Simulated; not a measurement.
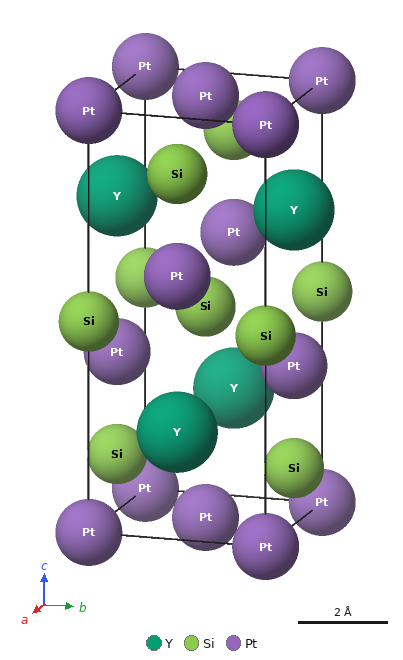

Spheres-only drawing of the structure, looking slightly off an axis. One simulation cell is outlined, and atoms on its boundary appear in each equivalent place.

```yaml
crystal:
  lattice:
    - [4.20329, 0.00000, 0.00000]
    - [0.00000, 4.20329, 0.00000]
    - [0.00000, 0.00000, 9.86392]
  atoms:
    - { symbol: Y, position: [0.00000, 0.50000, 0.25436] }
    - { symbol: Y, position: [0.50000, 0.00000, 0.74564] }
    - { symbol: Si, position: [0.00000, 0.00000, 0.50000] }
    - { symbol: Si, position: [0.50000, 0.50000, 0.50000] }
    - { symbol: Si, position: [0.00000, 0.50000, 0.86631] }
    - { symbol: Si, position: [0.50000, 0.00000, 0.13369] }
    - { symbol: Pt, position: [0.00000, 0.00000, 0.00000] }
    - { symbol: Pt, position: [0.50000, 0.50000, 0.00000] }
    - { symbol: Pt, position: [0.00000, 0.50000, 0.62367] }
    - { symbol: Pt, position: [0.50000, 0.00000, 0.37633] }
```

Theory: DFT PBE, scalar-relativistic, plane waves, PAW. Numerical settings: a kinetic-energy cutoff of 420 eV, the zone sampled with 8×8×4 points, Gaussian smearing of 0.1 eV, no spin polarisation.

List the Bader charges.

Answer. Y +1.72 e; Si +0.75 to +0.91 e; Pt -2.14 to -1.25 e.

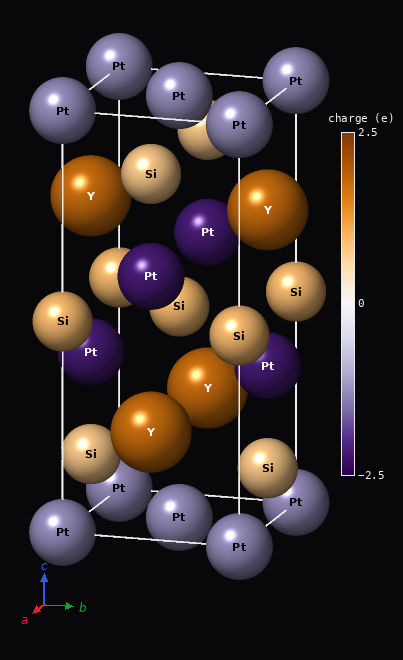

The atoms coloured by those charges.

The cell started as a structure listed in the Materials Project. Earlier steps of the study may have refined or changed the cell and positions. An electronic-structure calculation with the program was run on it.

The PBE single point behind this (10 atoms in its input) needed 2.5 min of wall time on 2 threads of Intel Xeon Platinum 8259CL (Skylake/Cascade Lake). The command was `dft run input.yaml --threads 2 --pin off --max-ram 5120MiB --backend cpu --events-out ev --progress --plain --runs-dir out`. The host was shared with other jobs. The program was a development build.
